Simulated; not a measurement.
Single-point calculation of TaRu

TaRu (slab, 8 atoms in the cell), computed with DFT PBE, scalar-relativistic, plane waves, PAW, no spin polarisation.

The structure derives from an entry of the Crystallography Open Database. It belongs to a series of runs on one base structure; here: boundary: isolated. Figures and captions count atoms from 1; the log counts them from 0 in places.

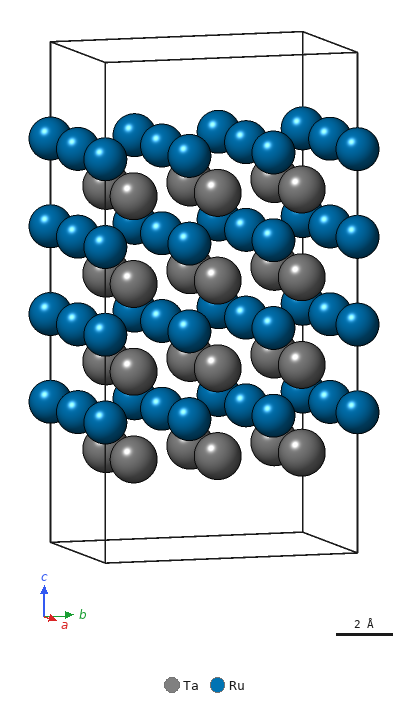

**Figure 1.** The structure (spheres-only view of the 2 × 3 repeat of the cell, with the vacuum cut short, seen slightly off an axis).

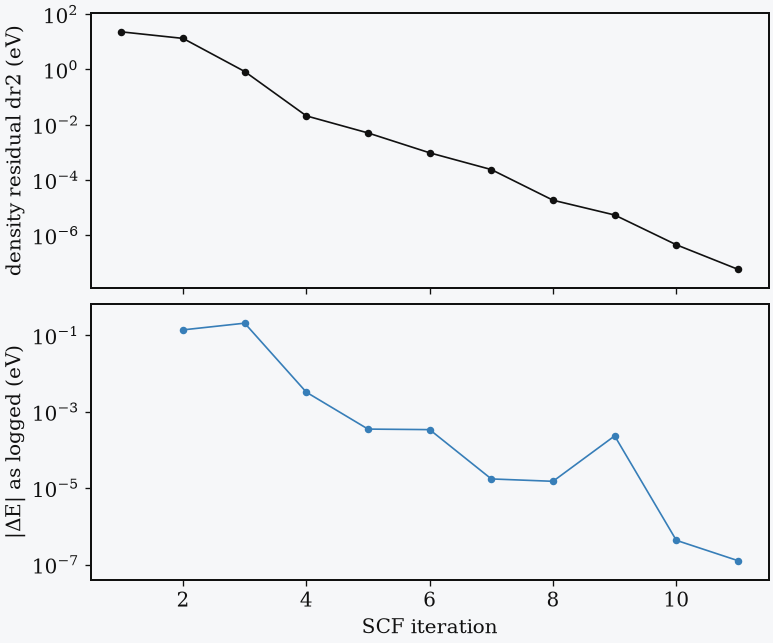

**Figure 2.** Convergence of the self-consistent field: density residual dr2 and size of the energy change against the SCF iteration. The residual falls at every step.

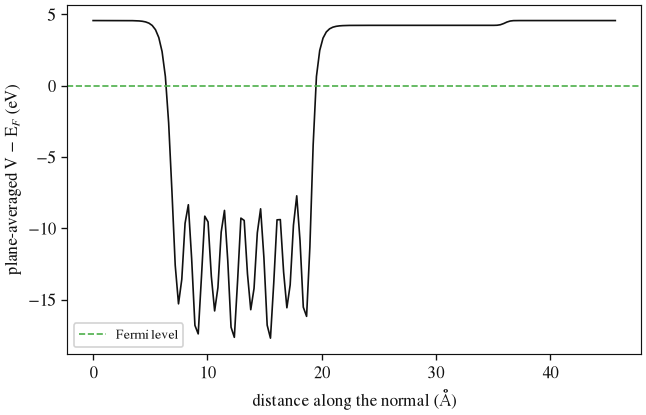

**Figure 3.** Plane average of the electrostatic potential energy of an electron across the cell, from the Fermi level. The vacuum level lies 4.24 eV above the Fermi level on the upper side and 4.57 eV on the lower.

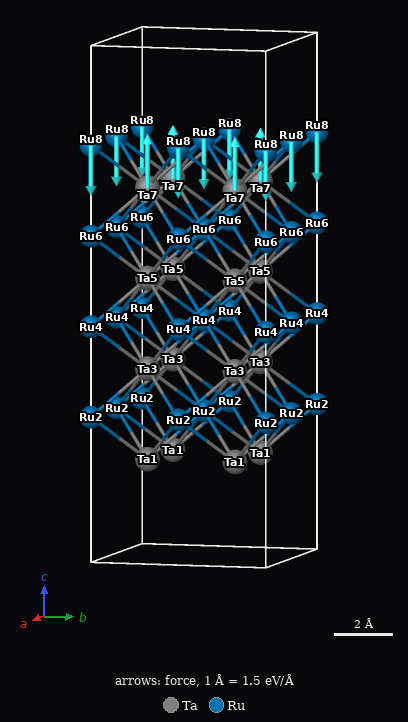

**Figure 4.** Forces on the atoms as teal arrows (ball-and-stick view of the 2 × 2 repeat of the cell, with the vacuum cut short, seen slightly off an axis; atoms are numbered from 1 in the order of the input); the smallest are left out. The largest act on Ta7 (2.81 eV/Å); Ru8 (2.65 eV/Å). The geometry is not a stationary point of this energy.

The input and output of the run follow.

## The input
```yaml
crystal:
  lattice:
    - [3.1736664286, 0.0, 0.0]
    - [0.0, 3.1736664286, 0.0]
    - [0.0, 0.0, 26.1078325002]
  atoms:
    - { symbol: Ta, position: [0.5, 0.5, 0.2872701133] }
    - { symbol: Ru, position: [0.0, 0.0, 0.3480500809] }
    - { symbol: Ta, position: [0.5, 0.5, 0.4088300486] }
    - { symbol: Ru, position: [0.0, 0.0, 0.4696100162] }
    - { symbol: Ta, position: [0.5, 0.5, 0.5303899838] }
    - { symbol: Ru, position: [0.0, 0.0, 0.5911699514] }
    - { symbol: Ta, position: [0.5, 0.5, 0.6519499191] }
    - { symbol: Ru, position: [0.0, 0.0, 0.7127298867] }
  periodic: [true, true, false]
basis:
  ecutwfc: 420
kpoints:
  mp_grid: { grid: [11, 11, 1] }
hamiltonian:
  xc: pbe
scf:
  occupations: { method: gaussian, width: 0.1 }
output:
  forces: true
  stress: true
  eigenvalues: true
```

Launch command:
```bash
dft run input.yaml --threads 2 --pin off --max-ram 5120MiB --backend cpu --events-out ev --progress --plain --runs-dir out
```

## What the program printed
```
Warning: crystal.periodic: the lattice vector that does not repeat stood 0.000° off the slab's normal, 26.108 Å along it as the deck builds it. The run solves the slab on a vector along the normal, 46.016 Å long, with every atom where it was (on the deck's vector they left 15.00 Å outside them, and the widest stretch free of ions among them is 1.59 Å). A fractional position that the run reports is one of the run's cell, which starts as this one, and not of the deck's: it goes into a deck with that cell's vectors. The slab on that cell runs as it stands in a deck that lists each atom with its symbol and moment, types crystal.periodic and leaves out crystal.checkpoint, crystal.saddle_side, crystal.structure_sha256, crystal.space_group, crystal.setting, crystal.reduce_to_primitive, crystal.supercell, crystal.defects and each atom's wyckoff. Where those keys changed the vectors of the plane, lay the indices of each lattice_plane and lattice_line anew on these rows. Along the normal they count this vector already. An outside_sphere can name other atoms there (type this run's as sites). In the order of the run's atom list the slab is: crystal.lattice: [[3.1736664286, 0.0, 0.0], [0.0, 3.1736664286, 0.0], [0.0, 0.0, 46.01566499900049]]; position: [0.49999999999999994, 0.49999999999999994, 0.16298797378051116]; position: [0.0, 0.0, 0.19747260447101297]; position: [0.49999999999999994, 0.49999999999999994, 0.23195723521825162]; position: [0.0, 0.0, 0.26644186590875346]; position: [0.49999999999999994, 0.49999999999999994, 0.3009264965992553]; position: [0.0, 0.0, 0.3354111272897571]; position: [0.49999999999999994, 0.49999999999999994, 0.36989575803699576]; position: [0.0, 0.0, 0.40438038872749765];
crystal.periodic: the lattice vector that does not repeat stood 0.000° off the slab's normal, 26.108 Å along it as the deck builds it. The run solves the slab on a vector along the normal, 46.016 Å long, with every atom where it was (on the deck's vector they left 15.00 Å outside them, and the widest stretch free of ions among them is 1.59 Å). A fractional position that the run reports is one of the run's cell, which starts as this one, and not of the deck's: it goes into a deck with that cell's vectors. The slab on that cell runs as it stands in a deck that lists each atom with its symbol and moment, types crystal.periodic and leaves out crystal.checkpoint, crystal.saddle_side, crystal.structure_sha256, crystal.space_group, crystal.setting, crystal.reduce_to_primitive, crystal.supercell, crystal.defects and each atom's wyckoff. Where those keys changed the vectors of the plane, lay the indices of each lattice_plane and lattice_line anew on these rows. Along the normal they count this vector already. An outside_sphere can name other atoms there (type this run's as sites). In the order of the run's atom list the slab is: crystal.lattice: [[3.1736664286, 0.0, 0.0], [0.0, 3.1736664286, 0.0], [0.0, 0.0, 46.01566499900049]]; position: [0.49999999999999994, 0.49999999999999994, 0.16298797378051116]; position: [0.0, 0.0, 0.19747260447101297]; position: [0.49999999999999994, 0.49999999999999994, 0.23195723521825162]; position: [0.0, 0.0, 0.26644186590875346]; position: [0.49999999999999994, 0.49999999999999994, 0.3009264965992553]; position: [0.0, 0.0, 0.3354111272897571]; position: [0.49999999999999994, 0.49999999999999994, 0.36989575803699576]; position: [0.0, 0.0, 0.40438038872749765];
Engine: dft, aarch64-unknown-linux-gnu
Pseudopotentials: kind: paw
Pseudopotential: Ta, paw, valence charge 13, recommended cutoff 420 eV (normal), Ta.paw
Pseudopotential: Ru, paw, valence charge 16, recommended cutoff 420 eV (normal), Ru.paw
Functional definition: PBE
  parameter kappa = 0.804
  parameter beta = 0.06672455060314922
  exchange = pbe_x(kappa = kappa, mu = beta*pi^2/3)
  correlation = pbe_c(beta = beta)
Crystal: 8 atoms, lattice volume = 463.477 Å³
Basis set: ecut = 420 eV, 9129 PW (Γ), exchange–correlation on 48×48×640 points (8 copies of the dense FFT grid, shifted against one another)
Bands: 70, of which v1, the nominal top of the filled ones, is band 58 counted from 1 (57 counted from 0)
Symmetry: 8 space group operations
Space group: P4mm (ITA 99), of the structure as read, at distance tolerance 7.7e-5 Å
k-points: 21 of 121
Non-local potential: Ta, projectors of the file, l = 0: 3, l = 1: 2, l = 2: 2, l = 3: 1
Non-local potential: Ru, projectors of the file, l = 0: 3, l = 1: 2, l = 2: 2, l = 3: 1
PAW form: soft (Blöchl's): semilocal exchange-correlation on the pseudo side does not see the compensation charge
PAW one-centre angular grid: Ta, 590 points (default); XC on 64 Gauss nodes
PAW one-centre angular grid: Ru, 590 points (default); XC on 64 Gauss nodes
Initial density: superposition of atomic densities (neutral atoms: chi_scale 0, normalization atom), corrected by the library's trained network
Initial wavefunctions: pseudopotential atomic-orbital guess
Functional: x = pbe(κ = 0.804, μ = 0.2195149727645171), c = pbe(β = 0.06672455060314922)
SCF iter   1: F=—  HF=-63242.544012 eV  |F-HF|=—  |Δ(HF+E_count)|=         —  Δρ=1.63e-2  dr2=2.26e1  ethr=1.77e-3  ⟨swp⟩=11.3  Hψ=8830  notcnv=0
preconditioner: auto → LDOS  [metal: Δε(μ)=0.001 eV  Ē_g=4.158 eV  σ=0.100 eV  W_gap=0.00  n_scr=82 (ndim 8)  ℏωp=12.4 eV  f_vac=0.672  D(μ)=9.98/eV (n_scr^D=28)  β→1.0]
SCF iter   2: F=—  HF=-63242.407165 eV  |F-HF|=—  |Δ(HF+E_count)|=   1.37e-1  Δρ=1.61e-2  dr2=1.31e1  ethr=1.77e-3  ⟨swp⟩=4.1  Hψ=2718  notcnv=0  defer=43
SCF iter   3: F=—  HF=-63242.202255 eV  |F-HF|=—  |Δ(HF+E_count)|=   2.05e-1  Δρ=4.84e-3  dr2=8.31e-1  ethr=1.77e-3  ⟨swp⟩=2.6  Hψ=1853  notcnv=0  defer=43
SCF iter   4: F=—  HF=-63242.199043 eV  |F-HF|=—  |Δ(HF+E_count)|=   3.21e-3  Δρ=1.42e-3  dr2=2.06e-2  ethr=7.16e-4  ⟨swp⟩=2.1  Hψ=2223  notcnv=0  defer=34
SCF iter   5: F=—  HF=-63242.198696 eV  |F-HF|=—  |Δ(HF+E_count)|=   3.48e-4  Δρ=4.80e-4  dr2=4.97e-3  ethr=1.78e-5  ⟨swp⟩=3.4  Hψ=2788  notcnv=0  defer=34
SCF iter   6: F=—  HF=-63242.199033 eV  |F-HF|=—  |Δ(HF+E_count)|=   3.37e-4  Δρ=2.00e-4  dr2=9.49e-4  ethr=4.29e-6  ⟨swp⟩=2.0  Hψ=2033  notcnv=0  defer=34
SCF iter   7: F=—  HF=-63242.199050 eV  |F-HF|=—  |Δ(HF+E_count)|=   1.73e-5  Δρ=8.87e-5  dr2=2.35e-4  ethr=8.18e-7  ⟨swp⟩=2.2  Hψ=2076  notcnv=0  defer=34
SCF iter   8: F=—  HF=-63242.199065 eV  |F-HF|=—  |Δ(HF+E_count)|=   1.50e-5  Δρ=3.06e-5  dr2=1.83e-5  ethr=2.02e-7  ⟨swp⟩=1.9  Hψ=1855  notcnv=0  defer=33
SCF iter   9: F=—  HF=-63242.199296 eV  |F-HF|=—  |Δ(HF+E_count)|=   2.31e-4  Δρ=1.28e-5  dr2=5.34e-6  ethr=1.57e-8  ⟨swp⟩=2.9  Hψ=2628  notcnv=0  defer=33
SCF iter  10: F=—  HF=-63242.199296 eV  |F-HF|=—  |Δ(HF+E_count)|=   4.29e-7  Δρ=4.48e-6  dr2=4.47e-7  ethr=4.60e-9  ⟨swp⟩=2.7  Hψ=2065  notcnv=0  defer=33
SCF iter  11: F=-63242.199296 eV  HF=-63242.199296 eV  |F-HF|=1.72e-8  |Δ(HF+E_count)|=   1.26e-7  Δρ=1.69e-6  dr2=5.77e-8  ethr=8.62e-11  ⟨swp⟩=21.7  Hψ=9540  notcnv=0
SCF 1 converged in 11 iterations: F = -63242.199296 eV  dr2 = 5.77e-8
  greatest PAW one-centre occupation: 0.999 electrons in one spin orbital (limit 2), on the Ta atom at site 6 (counted from 0), in its partial waves of l = 0
SCF converged after 11 iterations
Free energy (F): -63242.199296 eV
Harris-Foulkes:  -63242.199296 eV  (|F-HF|=1.72e-8)
Internal energy: -63242.135096 eV  (E = F + TS)
E sigma→0 (E₀):  -63242.167196 eV
Entropy (-TS):   -0.064201 eV (-8.025 meV/atom)
Fermi energy:    -4.404561 eV
--- Per-component energies (eV) ---
  E_band       = -3679.927612
  E_kinetic    = 3509.829733
  E_local      = -888173.063728  (includes V_loc(G=0)·N_el)
  E_nonlocal   = 1431.925368
  E_hartree    = 441327.254650
  E_xc         = -1629.382060
  E_vxc        = -1763.882511  (∫ρ·V_xc dr)
  E_paw        = -47429.560465  (= ΣΔE_a)
  E_vpaw       = -1339.303219  (= ΣTr[D̂ρ^β])
  E_aug_tail   = -0.000130  (compensation charges beyond the density's cutoff)
  E_ewald      = 427720.861536
  E_smearing   = -0.064201  (= −TS)
  E_closure    = -0.000000  (closes the sum)
  Σ components = -63242.199296   (vs F -63242.199296, Δ=0.00e0)
--- Forces (eV/Å), atoms counted from 1 ---
  atom   1  Ta     0.00000000     0.00000000     0.55828271
  atom   2  Ru    -0.00000000    -0.00000000    -0.22217518
  atom   3  Ta    -0.00000000     0.00000000    -0.31489962
  atom   4  Ru    -0.00000000     0.00000000    -0.32515659
  atom   5  Ta     0.00000000    -0.00000000     0.15811208
  atom   6  Ru    -0.00000000     0.00000000    -0.00834608
  atom   7  Ta     0.00000000    -0.00000000     2.80668459
  atom   8  Ru    -0.00000000     0.00000000    -2.65263446
  max |Σ_I F_I| component: 1.33e-4 eV/Å
--- 2D stress c σ (N/m, compression-positive) ---
      -12.883181      -0.000000       0.000000
       -0.000000     -12.883181      -0.000000
        0.000000       0.000000       0.000000
  P = ½ c Tr σ = -12.8832 N/m
--- Band table (eV; the first three rows and the last of 21) ---
  k-point 0: bands = ["-77.6171", "-77.5523", "-77.5349", "-76.5441", "-73.1120", "-73.0451", "-72.9546", "-72.9124", "-47.6589", "-47.5987", "-47.5987", "-47.5971", "-47.5587", "-47.5430", "-47.5430", "-47.4782", "-47.4782", "-46.6755", "-46.4553", "-46.4553", "-39.7103", "-39.5710", "-39.4691", "-39.4691", "-39.4526", "-39.3970", "-39.3970", "-39.3577", "-39.2483", "-39.2483", "-39.2323", "-39.2323", "-12.9427", "-12.0290", "-10.8222", "-10.1536", "-10.0830", "-9.7522", "-9.6146", "-9.4334", "-8.8786", "-8.8584", "-8.0829", "-7.7135", "-6.8579", "-6.8579", "-6.7936", "-6.7936", "-6.7162", "-6.7162", "-6.6827", "-6.3306", "-6.3288", "-5.9770", "-5.5083", "-5.5083", "-5.2704", "-4.7599", "-4.7528", "-4.5287", "-4.2629", "-4.0756", "-4.0756", "-3.6140", "-3.2806", "-3.2319", "-3.1367", "-3.1367", "-3.0157", "-1.9361"]
  k-point 1: bands = ["-77.6165", "-77.5517", "-77.5342", "-76.5435", "-73.1111", "-73.0442", "-72.9537", "-72.9115", "-47.6594", "-47.6079", "-47.5974", "-47.5961", "-47.5582", "-47.5518", "-47.5418", "-47.4870", "-47.4771", "-46.6751", "-46.4635", "-46.4544", "-39.7047", "-39.5681", "-39.4926", "-39.4679", "-39.4514", "-39.4203", "-39.3958", "-39.3557", "-39.2716", "-39.2552", "-39.2471", "-39.2308", "-12.7662", "-11.8763", "-10.7144", "-10.0457", "-9.9684", "-9.7091", "-9.5320", "-9.3233", "-8.9090", "-8.7038", "-8.0467", "-7.6674", "-7.0589", "-7.0112", "-7.0104", "-6.8548", "-6.8140", "-6.7895", "-6.6207", "-6.3370", "-6.2372", "-5.8558", "-5.6176", "-5.4469", "-5.0822", "-4.9335", "-4.6959", "-4.5722", "-4.1563", "-4.0792", "-3.6613", "-3.6206", "-3.3875", "-3.3232", "-3.1314", "-3.0825", "-2.9869", "-2.3214"]
  k-point 2: bands = ["-77.6148", "-77.5499", "-77.5325", "-76.5420", "-73.1088", "-73.0418", "-72.9512", "-72.9092", "-47.6610", "-47.6312", "-47.5950", "-47.5942", "-47.5757", "-47.5564", "-47.5387", "-47.5105", "-47.4739", "-46.6739", "-46.4855", "-46.4519", "-39.6896", "-39.5680", "-39.5474", "-39.4840", "-39.4647", "-39.4462", "-39.3925", "-39.3510", "-39.3330", "-39.3162", "-39.2439", "-39.2267", "-12.2619", "-11.4571", "-10.4656", "-9.8073", "-9.7126", "-9.5817", "-9.4226", "-9.0551", "-8.8905", "-8.2785", "-8.0323", "-7.4495", "-7.3726", "-7.2827", "-6.9995", "-6.9923", "-6.8954", "-6.8724", "-6.7692", "-6.5058", "-6.3861", "-5.8019", "-5.4305", "-5.2327", "-5.1879", "-4.9634", "-4.5554", "-4.3219", "-4.1799", "-4.0045", "-3.8303", "-3.5822", "-3.2194", "-3.1666", "-3.0734", "-3.0093", "-3.0036", "-2.7000"]
  k-point 20: bands = ["-77.6023", "-77.5375", "-77.5202", "-76.5305", "-73.0883", "-73.0211", "-72.9309", "-72.8888", "-47.6995", "-47.6991", "-47.6429", "-47.6427", "-47.6405", "-47.5772", "-47.5771", "-47.5735", "-47.5339", "-46.6558", "-46.5475", "-46.5474", "-39.7253", "-39.7249", "-39.6547", "-39.6527", "-39.6514", "-39.5225", "-39.5014", "-39.5009", "-39.4807", "-39.4803", "-39.4120", "-39.3196", "-10.3245", "-9.9986", "-9.5115", "-9.1699", "-8.7041", "-8.4828", "-8.4505", "-8.3922", "-8.3879", "-8.2848", "-8.2301", "-8.0025", "-7.4659", "-7.3573", "-7.1694", "-7.0813", "-6.8798", "-6.8462", "-6.0838", "-6.0770", "-5.3885", "-5.1112", "-4.6263", "-4.5320", "-4.5187", "-4.2903", "-4.2634", "-4.1961", "-4.0577", "-3.7819", "-2.8380", "-2.7705", "-2.5594", "-2.5472", "-2.3996", "-2.2596", "-1.6012", "-0.6426"]
```

## Summary

```csv
quantity,value
outcome,converged
electrons treated,116
free energy,−63242.1993 eV
"work function, top face",4.24 eV
"work function, bottom face",4.57 eV
Fermi energy,−4.405 eV
gap on the k-point mesh,none (metallic)
work function (upper face),4.24 eV
largest force (length of the vector),2.807 eV/Å
hardware,"2 threads of Arm Neoverse V2, 24 GiB of memory available, shared host"
wall time,36 s (CPU time 72 s)
peak memory,0.96 GiB
```

## Remarks

Spin–orbit coupling is left out, which matters for Ta.
